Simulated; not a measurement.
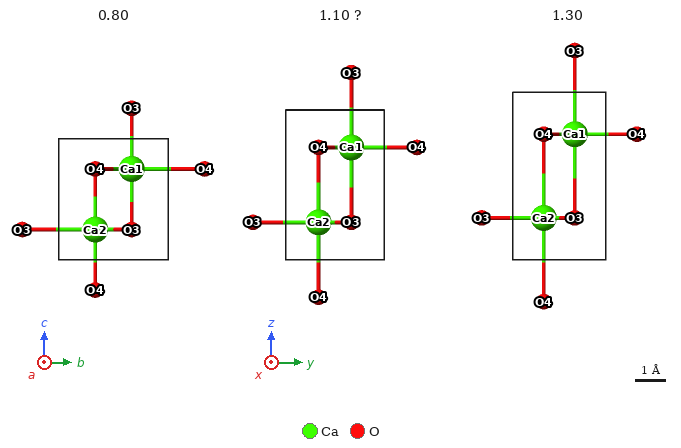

A scan of crystalline CaO (P6_3/mmc): the ratio of the cell's length along z to its lengths across, counted as 1 for the reference, is changed at fixed volume (a c/a path), with the atoms kept at their fractional coordinates. x, y and z are the Cartesian axes of the input. A ball-and-stick model of the cell of the calculation, seen along the a axis.

The calculation used an electronic-structure code, DFT PBE, scalar-relativistic, plane waves, PAW. Settings: plane-wave cutoff 420 eV; k-point mesh 9 × 9 × 6; occupations gaussian; smearing width 0.05 eV; no spin polarisation. Energies (free energies at the smearing named) are counted from the cell as listed in its source, which wasn't relaxed.

```tsv
axial ratio over its reference value	energy change (meV/atom)
0.80	333
0.85	158
0.92	37
0.96	9
1.00	0
1.05	9
1.10	?
1.20	121
1.30	247
```

Q: Estimate the missing energy from the other rows, and compare with the calculation.

A: A straight line between the two neighbours gives 46 meV/atom. A cubic through the four nearest rows (1.00, 1.05, 1.20, 1.30) gives, with Lagrange weights, (−0.3333)(0) + (1.0667)(9) + (0.3333)(121) + (−0.0667)(247) = 33 meV/atom. The calculation gives 34 meV/atom, so the cubic is 1 meV/atom too low and the straight line 12 meV/atom too high, as the curve bends upwards here.

The whole profile:

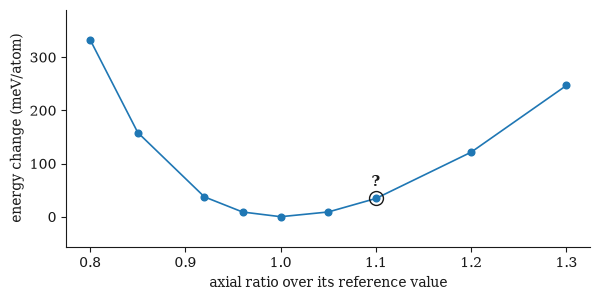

Run times: 9 of the runs behind this (PBE single point; inputs of 4 atoms) took 1.9 to 2 s of wall time each (median 2 s), on one thread (processor not recorded). The program was a development build.
